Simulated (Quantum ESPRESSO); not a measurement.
Band-structure run, with input and output: SrBi$_{3}$

- system: SrBi$_{3}$ (4 atoms in the cell)
- method: Kohn-Sham DFT of a periodic cell, AM05, PseudoDojo 0.4.1 SR PBE standard, no spin polarisation (Quantum ESPRESSO 7.5)

The structure derives from a Materials Project entry.

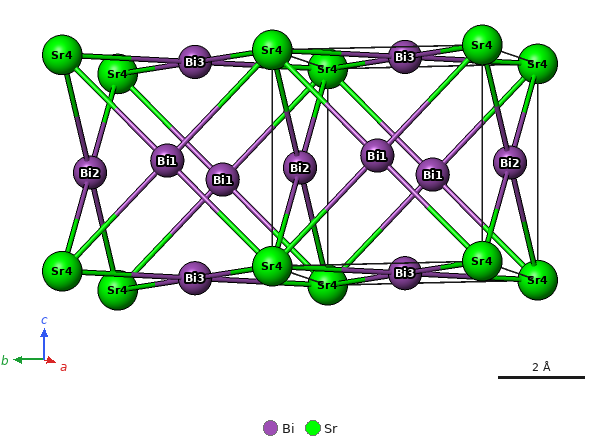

**Figure 1.** The structure as given in the input (ball-and-stick view of the cell of the calculation, repeated 1 × 2 × 1, seen at an oblique angle; atoms are numbered from 1 in the order of the input).

The input
```
&CONTROL
  calculation = 'scf'
  prefix = 'pwscf'
  outdir = './tmp'
  pseudo_dir = './pseudo'
  tprnfor = .true.
  tstress = .true.
  disk_io = 'low'
/
&SYSTEM
  ibrav = 0
  nat = 4
  ntyp = 2
  ecutwfc = 68
  nbnd = 37
  input_dft = 'XC-000I-000I-120L-135L-000I-000I'
  occupations = 'smearing'
  smearing = 'fd'
  degauss = 0.00367493
/
&ELECTRONS
  conv_thr = 8d-10
  electron_maxstep = 120
  mixing_beta = 0.5
/
ATOMIC_SPECIES
Bi   208.9804 Bi.upf
Sr    87.6200 Sr.upf
CELL_PARAMETERS bohr
   9.5473103639    0.0000000000    0.0000000000
   0.0000000000    9.5473103639    0.0000000000
   0.0000000000    0.0000000000    9.5473103639
ATOMIC_POSITIONS bohr
Bi     0.0000000000    4.7736551820    4.7736551820
Bi     4.7736551820    0.0000000000    4.7736551820
Bi     4.7736551820    4.7736551820    0.0000000000
Sr     0.0000000000    0.0000000000    0.0000000000
K_POINTS automatic
5 5 5 0 0 0
```

File bands.in
```
&CONTROL
  calculation = 'bands'
  prefix = 'pwscf'
  outdir = './tmp'
  pseudo_dir = './pseudo'
  disk_io = 'low'
  verbosity = 'high'
/
&SYSTEM
  ibrav = 0
  nat = 4
  ntyp = 2
  ecutwfc = 68
  nbnd = 37
  input_dft = 'XC-000I-000I-120L-135L-000I-000I'
  occupations = 'smearing'
  smearing = 'fd'
  degauss = 0.00367493
/
&ELECTRONS
  conv_thr = 1d-08
  electron_maxstep = 120
  mixing_beta = 0.5
  diago_full_acc = .true.
/
ATOMIC_SPECIES
Bi   208.9804 Bi.upf
Sr    87.6200 Sr.upf
CELL_PARAMETERS bohr
   9.5473103639    0.0000000000    0.0000000000
   0.0000000000    9.5473103639    0.0000000000
   0.0000000000    0.0000000000    9.5473103639
ATOMIC_POSITIONS bohr
Bi     0.0000000000    4.7736551820    4.7736551820
Bi     4.7736551820    0.0000000000    4.7736551820
Bi     4.7736551820    4.7736551820    0.0000000000
Sr     0.0000000000    0.0000000000    0.0000000000
K_POINTS crystal
60
 0.0000000000  0.0000000000  0.0000000000 1
 0.0000000000  0.0714285714  0.0000000000 1
 0.0000000000  0.1428571429  0.0000000000 1
 0.0000000000  0.2142857143  0.0000000000 1
 0.0000000000  0.2857142857  0.0000000000 1
 0.0000000000  0.3571428571  0.0000000000 1
 0.0000000000  0.4285714286  0.0000000000 1
 0.0000000000  0.5000000000  0.0000000000 1
 0.0714285714  0.5000000000  0.0000000000 1
 0.1428571429  0.5000000000  0.0000000000 1
 0.2142857143  0.5000000000  0.0000000000 1
 0.2857142857  0.5000000000  0.0000000000 1
 0.3571428571  0.5000000000  0.0000000000 1
 0.4285714286  0.5000000000  0.0000000000 1
 0.5000000000  0.5000000000  0.0000000000 1
 0.4545454545  0.4545454545  0.0000000000 1
 0.4090909091  0.4090909091  0.0000000000 1
 0.3636363636  0.3636363636  0.0000000000 1
 0.3181818182  0.3181818182  0.0000000000 1
 0.2727272727  0.2727272727  0.0000000000 1
 0.2272727273  0.2272727273  0.0000000000 1
 0.1818181818  0.1818181818  0.0000000000 1
 0.1363636364  0.1363636364  0.0000000000 1
 0.0909090909  0.0909090909  0.0000000000 1
 0.0454545455  0.0454545455  0.0000000000 1
 0.0000000000  0.0000000000  0.0000000000 1
 0.0357142857  0.0357142857  0.0357142857 1
 0.0714285714  0.0714285714  0.0714285714 1
 0.1071428571  0.1071428571  0.1071428571 1
 0.1428571429  0.1428571429  0.1428571429 1
 0.1785714286  0.1785714286  0.1785714286 1
 0.2142857143  0.2142857143  0.2142857143 1
 0.2500000000  0.2500000000  0.2500000000 1
 0.2857142857  0.2857142857  0.2857142857 1
 0.3214285714  0.3214285714  0.3214285714 1
 0.3571428571  0.3571428571  0.3571428571 1
 0.3928571429  0.3928571429  0.3928571429 1
 0.4285714286  0.4285714286  0.4285714286 1
 0.4642857143  0.4642857143  0.4642857143 1
 0.5000000000  0.5000000000  0.5000000000 1
 0.4545454545  0.5000000000  0.4545454545 1
 0.4090909091  0.5000000000  0.4090909091 1
 0.3636363636  0.5000000000  0.3636363636 1
 0.3181818182  0.5000000000  0.3181818182 1
 0.2727272727  0.5000000000  0.2727272727 1
 0.2272727273  0.5000000000  0.2272727273 1
 0.1818181818  0.5000000000  0.1818181818 1
 0.1363636364  0.5000000000  0.1363636364 1
 0.0909090909  0.5000000000  0.0909090909 1
 0.0454545455  0.5000000000  0.0454545455 1
 0.0000000000  0.5000000000  0.0000000000 1
 0.5000000000  0.5000000000  0.0000000000 1
 0.5000000000  0.5000000000  0.0625000000 1
 0.5000000000  0.5000000000  0.1250000000 1
 0.5000000000  0.5000000000  0.1875000000 1
 0.5000000000  0.5000000000  0.2500000000 1
 0.5000000000  0.5000000000  0.3125000000 1
 0.5000000000  0.5000000000  0.3750000000 1
 0.5000000000  0.5000000000  0.4375000000 1
 0.5000000000  0.5000000000  0.5000000000 1
```

Run on 1 thread of Arm Neoverse V2, 24 GiB of memory available, shared host.

Run as:
```bash
OMP_NUM_THREADS=1 pw.x -in pw.in > pw.out
OMP_NUM_THREADS=1 pw.x -in bands.in > bands.out
```

The program's output
```
This program is part of the open-source Quantum ESPRESSO suite
     for quantum simulation of materials; please cite
         "P. Giannozzi et al., J. Phys.:Condens. Matter 21 395502 (2009);
         "P. Giannozzi et al., J. Phys.:Condens. Matter 29 465901 (2017);
         "P. Giannozzi et al., J. Chem. Phys. 152 154105 (2020);
          URL
     in publications or presentations arising from this work. More details at

     IMPORTANT: XC functional enforced from input :
     Exchange-correlation= XC-000I-000I-120L-135L-000I-000I
                           (   0   0 120 135   0   0   0)
     Any further DFT definition will be discarded
     Please, verify this is what you really want

     Message from routine setup:
     using ibrav=0 with symmetry is DISCOURAGED, use correct ibrav instead

     G-vector sticks info
     --------------------
     sticks:   dense  smooth     PW     G-vecs:    dense   smooth      PW
     Sum        1977    1977    553                65867    65867    9771

     Using Slab Decomposition

     bravais-lattice index     =            0
     lattice parameter (alat)  =       9.5473  a.u.
     unit-cell volume          =     870.2482 (a.u.)^3
     number of atoms/cell      =            4
     number of atomic types    =            2
     number of electrons       =        55.00
     number of Kohn-Sham states=           37
     kinetic-energy cutoff     =      68.0000  Ry
     charge density cutoff     =     272.0000  Ry
     scf convergence threshold =      8.0E-10
     mixing beta               =       0.5000
     number of iterations used =            8  plain     mixing
     Exchange-correlation= XC-000I-000I-120L-135L-000I-000I
                           (   0   0 120 135   0   0   0)

     celldm(1)=   9.547310  celldm(2)=   0.000000  celldm(3)=   0.000000
     celldm(4)=   0.000000  celldm(5)=   0.000000  celldm(6)=   0.000000

     crystal axes: (cart. coord. in units of alat)
               a(1) = (   1.000000   0.000000   0.000000 )
               a(2) = (   0.000000   1.000000   0.000000 )
               a(3) = (   0.000000   0.000000   1.000000 )

     reciprocal axes: (cart. coord. in units 2 pi/alat)
               b(1) = (  1.000000  0.000000  0.000000 )
               b(2) = (  0.000000  1.000000  0.000000 )
               b(3) = (  0.000000  0.000000  1.000000 )

     PseudoPot. # 1 for Bi read from file:
     Bi.upf
     Pseudo is Norm-conserving + core correction, Zval = 15.0
     Generated using ONCVPSP code by D. R. Hamann
     Using radial grid of 1490 points,  6 beta functions with:
                l(1) =   0
                l(2) =   0
                l(3) =   1
                l(4) =   1
                l(5) =   2
                l(6) =   2

     PseudoPot. # 2 for Sr read from file:
     Sr.upf
     Pseudo is Norm-conserving + core correction, Zval = 10.0
     Generated using ONCVPSP code by D. R. Hamann
     Using radial grid of 1834 points,  6 beta functions with:
                l(1) =   0
                l(2) =   0
                l(3) =   1
                l(4) =   1
                l(5) =   2
                l(6) =   2

     atomic species   valence    mass     pseudopotential
     Bi               15.00   208.98040     Bi( 1.00)
     Sr               10.00    87.62000     Sr( 1.00)

     48 Sym. Ops., with inversion, found

   Cartesian axes

     site n.     atom                  positions (alat units)
         1        Bi     tau(   1) = (   0.0000000   0.5000000   0.5000000  )
         2        Bi     tau(   2) = (   0.5000000   0.0000000   0.5000000  )
         3        Bi     tau(   3) = (   0.5000000   0.5000000   0.0000000  )
         4        Sr     tau(   4) = (   0.0000000   0.0000000   0.0000000  )

     number of k points=    10  Fermi-Dirac smearing, width (Ry)=  0.0037
                       cart. coord. in units 2pi/alat
        k(    1) = (   0.0000000   0.0000000   0.0000000), wk =   0.0160000
        k(    2) = (   0.0000000   0.0000000   0.2000000), wk =   0.0960000
        k(    3) = (   0.0000000   0.0000000   0.4000000), wk =   0.0960000
        k(    4) = (   0.0000000   0.2000000   0.2000000), wk =   0.1920000
        k(    5) = (   0.0000000   0.2000000   0.4000000), wk =   0.3840000
        k(    6) = (   0.0000000   0.4000000   0.4000000), wk =   0.1920000
        k(    7) = (   0.2000000   0.2000000   0.2000000), wk =   0.1280000
        k(    8) = (   0.2000000   0.2000000   0.4000000), wk =   0.3840000
        k(    9) = (   0.2000000   0.4000000   0.4000000), wk =   0.3840000
        k(   10) = (   0.4000000   0.4000000   0.4000000), wk =   0.1280000

     Dense  grid:    65867 G-vectors     FFT dimensions: (  54,  54,  54)

     WARNING: libxc functional with ID  120 depends
      on external parameters: check the user_guide of
      QE if you need to modify them or to check their
      default values.

     WARNING: libxc functional with ID  135 depends
      on external parameters: check the user_guide of
      QE if you need to modify them or to check their
      default values.

     Initial potential from superposition of free atoms

     starting charge      54.9891, renormalised to      55.0000
     Starting wfcs are   32 randomized atomic wfcs +    5 random wfcs

     Self-consistent Calculation

     iteration #  1     ecut=    68.00 Ry     beta= 0.50
     Davidson diagonalization with overlap
     ethr =  1.00E-02,  avg # of iterations =  6.1

     Threshold (ethr) on eigenvalues was too large:
     Diagonalizing with lowered threshold

     Davidson diagonalization with overlap
     ethr =  3.98E-05,  avg # of iterations =  6.5

     total energy              =    -559.13711214 Ry
     estimated scf accuracy    <       0.02425170 Ry

     iteration #  2     ecut=    68.00 Ry     beta= 0.50
     Davidson diagonalization with overlap
     ethr =  4.41E-05,  avg # of iterations =  2.0

     total energy              =    -559.14203037 Ry
     estimated scf accuracy    <       0.00167169 Ry

     iteration #  3     ecut=    68.00 Ry     beta= 0.50
     Davidson diagonalization with overlap
     ethr =  3.04E-06,  avg # of iterations =  2.9

     total energy              =    -559.14231848 Ry
     estimated scf accuracy    <       0.00021976 Ry

     iteration #  4     ecut=    68.00 Ry     beta= 0.50
     Davidson diagonalization with overlap
     ethr =  4.00E-07,  avg # of iterations =  1.9

     total energy              =    -559.14234440 Ry
     estimated scf accuracy    <       0.00002606 Ry

     iteration #  5     ecut=    68.00 Ry     beta= 0.50
     Davidson diagonalization with overlap
     ethr =  4.74E-08,  avg # of iterations =  2.4

     total energy              =    -559.14234693 Ry
     estimated scf accuracy    <       0.00000038 Ry

     iteration #  6     ecut=    68.00 Ry     beta= 0.50
     Davidson diagonalization with overlap
     ethr =  6.82E-10,  avg # of iterations =  4.0

     total energy              =    -559.14234710 Ry
     estimated scf accuracy    <       0.00000004 Ry

     iteration #  7     ecut=    68.00 Ry     beta= 0.50
     Davidson diagonalization with overlap
     ethr =  7.87E-11,  avg # of iterations =  2.4

     total energy              =    -559.14234711 Ry
     estimated scf accuracy    <          4.5E-09 Ry

     iteration #  8     ecut=    68.00 Ry     beta= 0.50
     Davidson diagonalization with overlap
     ethr =  8.20E-12,  avg # of iterations =  2.0

     End of self-consistent calculation

          k = 0.0000 0.0000 0.0000 (  8289 PWs)   bands (ev):

   -24.8081 -11.9105 -11.9105 -11.9105 -11.9003 -11.8307 -11.8307 -11.8082
   -11.8082 -11.8082 -11.7926 -11.7926 -11.7257 -11.7212 -11.7212 -11.7212
    -6.9006  -6.9006  -6.9006  -1.8049   1.2469   1.2469   7.4346   7.4346
     7.4346  11.2031  11.2031  11.2031  12.2036  12.7829  12.7829  13.4936
    13.4936  13.4936  13.5955  13.5955  13.5955

          k = 0.0000 0.0000 0.2000 (  8229 PWs)   bands (ev):

   -24.8079 -11.9084 -11.8939 -11.8939 -11.8915 -11.8299 -11.8217 -11.8103
   -11.8092 -11.8092 -11.8010 -11.7924 -11.7393 -11.7393 -11.7340 -11.7212
    -6.9176  -6.8961  -6.8961  -1.5968   0.8625   1.2821   7.5815   7.5815
     7.7721  10.1075  10.6087  10.6087  12.0516  13.0080  13.1478  13.1478
    13.3764  13.5664  14.3950  14.5148  14.5148

          k = 0.0000 0.0000 0.4000 (  8233 PWs)   bands (ev):

   -24.8075 -11.9048 -11.8720 -11.8514 -11.8514 -11.8284 -11.8203 -11.8139
   -11.8117 -11.8117 -11.8010 -11.7922 -11.7833 -11.7833 -11.7533 -11.7212
    -6.9447  -6.8888  -6.8888  -1.0625   0.0742   1.3414   7.8868   7.8868
     8.5653   9.2206   9.8960   9.8960  10.5961  12.6093  12.6093  13.7004
    14.0228  14.6390  16.2767  16.2767  16.4170

          k = 0.0000 0.2000 0.2000 (  8274 PWs)   bands (ev):

   -24.8077 -11.8957 -11.8894 -11.8879 -11.8774 -11.8262 -11.8195 -11.8176
   -11.8075 -11.8048 -11.8031 -11.7957 -11.7598 -11.7431 -11.7354 -11.7336
    -6.9139  -6.9118  -6.8918  -1.4010   0.7819   1.0676   7.2091   7.7524
     8.6703   9.0960  10.2358  10.9328  11.3085  12.5227  13.2843  13.3741
    13.8543  14.0126  14.4068  14.9468  15.9834

          k = 0.0000 0.2000 0.4000 (  8253 PWs)   bands (ev):

   -24.8073 -11.8892 -11.8699 -11.8511 -11.8491 -11.8329 -11.8260 -11.8189
   -11.8116 -11.8041 -11.8016 -11.7916 -11.7844 -11.7807 -11.7501 -11.7382
    -6.9396  -6.9052  -6.8848  -0.8979   0.1526   1.0487   7.4168   8.1246
     8.1676   9.2321   9.6810  10.3473  11.3020  11.7914  12.7918  14.2193
    14.2414  14.6627  15.7778  16.3392  16.8034

          k = 0.0000 0.4000 0.4000 (  8238 PWs)   bands (ev):

   -24.8070 -11.8659 -11.8554 -11.8521 -11.8383 -11.8375 -11.8353 -11.8152
   -11.8151 -11.8107 -11.7946 -11.7941 -11.7921 -11.7743 -11.7657 -11.7522
    -6.9317  -6.9310  -6.8783  -0.4582   0.2289   0.4745   6.6484   8.1126
     8.7353   9.3737   9.7048   9.8510  10.5574  12.5411  13.7100  13.8694
    14.6616  15.2116  16.2503  16.6174  16.9955

          k = 0.2000 0.2000 0.2000 (  8259 PWs)   bands (ev):

   -24.8075 -11.8932 -11.8796 -11.8796 -11.8693 -11.8264 -11.8180 -11.8180
   -11.8061 -11.8061 -11.7994 -11.7994 -11.7690 -11.7538 -11.7538 -11.7255
    -6.9100  -6.9077  -6.9077  -1.2171   0.8110   0.8110   6.7151   8.5353
     8.5353   9.4161   9.4161  10.0127  11.9510  13.3238  13.3238  13.3678
    13.7252  13.7252  14.9639  16.2211  16.2211

          k = 0.2000 0.2000 0.4000 (  8224 PWs)   bands (ev):

   -24.8071 -11.8835 -11.8653 -11.8545 -11.8477 -11.8341 -11.8326 -11.8202
   -11.8084 -11.8072 -11.7981 -11.7967 -11.7786 -11.7781 -11.7591 -11.7334
    -6.9350  -6.9015  -6.9009  -0.7445   0.2078   0.8597   6.9144   7.9081
     8.0112   9.3233   9.4304  10.7594  11.7286  12.7136  13.0086  13.9048
    14.2077  15.1021  15.1068  16.7048  16.7956

          k = 0.2000 0.4000 0.4000 (  8223 PWs)   bands (ev):

   -24.8069 -11.8700 -11.8584 -11.8532 -11.8495 -11.8467 -11.8296 -11.8231
   -11.8171 -11.8062 -11.8003 -11.7942 -11.7922 -11.7632 -11.7536 -11.7376
    -6.9278  -6.9273  -6.8948  -0.3403   0.2490   0.4389   6.7200   7.0936
     8.1016   8.2496  10.5990  11.2999  12.2827  12.8277  13.5821  13.7866
    14.5794  14.7474  15.3492  16.6337  16.7988

          k = 0.4000 0.4000 0.4000 (  8249 PWs)   bands (ev):

   -24.8066 -11.8711 -11.8612 -11.8612 -11.8533 -11.8510 -11.8510 -11.8413
   -11.8069 -11.7963 -11.7963 -11.7949 -11.7949 -11.7402 -11.7402 -11.7288
    -6.9216  -6.9213  -6.9213  -0.0514   0.2826   0.2826   6.1863   7.1927
     7.3163   7.3163  12.5792  12.5792  12.6218  13.6579  13.8990  13.8990
    14.6924  14.6924  14.7075  15.8896  15.8896

     the Fermi energy is    10.6927 ev

!    total energy              =    -559.14234712 Ry
     estimated scf accuracy    <          1.1E-10 Ry
     smearing contrib. (-TS)   =      -0.00192724 Ry
     internal energy E=F+TS    =    -559.14041987 Ry

     The total energy is F=E-TS. E is the sum of the following terms:
     one-electron contribution =    -154.60522001 Ry
     hartree contribution      =     107.93805582 Ry
     xc contribution           =    -144.87454370 Ry
     ewald contribution        =    -367.59871198 Ry

     convergence has been achieved in   8 iterations

     Forces acting on atoms (cartesian axes, Ry/au):

     atom    1 type  1   force =     0.00000000    0.00000000    0.00000000
     atom    2 type  1   force =     0.00000000    0.00000000    0.00000000
     atom    3 type  1   force =     0.00000000    0.00000000    0.00000000
     atom    4 type  2   force =     0.00000000    0.00000000    0.00000000

     Total force =     0.000000     Total SCF correction =     0.000000

     Computing stress (Cartesian axis) and pressure

          total   stress  (Ry/bohr**3)                   (kbar)     P=      -15.49
  -0.00010533   0.00000000   0.00000000          -15.49        0.00        0.00
   0.00000000  -0.00010533   0.00000000            0.00      -15.49        0.00
   0.00000000   0.00000000  -0.00010533            0.00        0.00      -15.49

=------------------------------------------------------------------------------=
   JOB DONE.
=------------------------------------------------------------------------------=
```

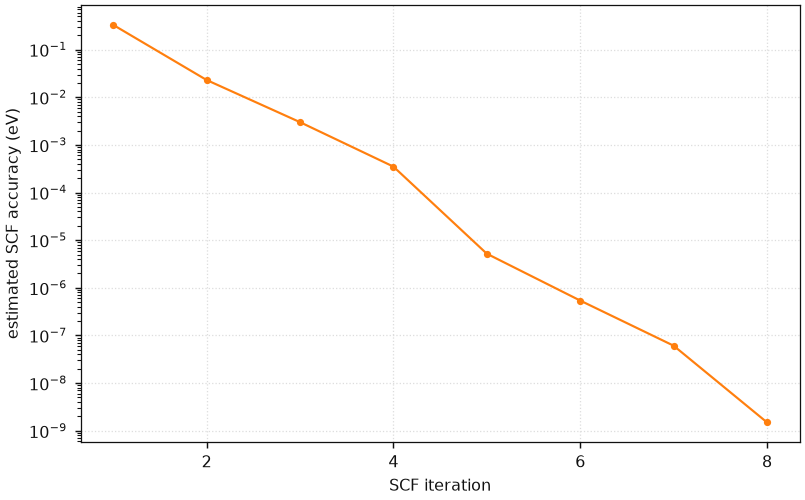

**Figure 2.** Convergence of the self-consistent field: estimated SCF accuracy against the iteration. The field takes 8 iterations in all.

Results in brief

```tsv
quantity	value
outcome	converged
space group (tolerance 0.01 Å)	Pm-3m (221)
electrons treated	55
free energy	−7607.5192 eV
Fermi energy	10.693 eV
gap on the k-point mesh	none (metallic)
pressure	−1.55 GPa
largest force (length of the vector)	under 0.001 eV/Å
wall time	3.6 min
peak memory	0.34 GiB
```

Remarks

The record of the run, not the program, notes: potentials made for another functional. Points of doubt noted for this run: potentials made for another functional. Spin–orbit coupling is left out, which matters for Bi.
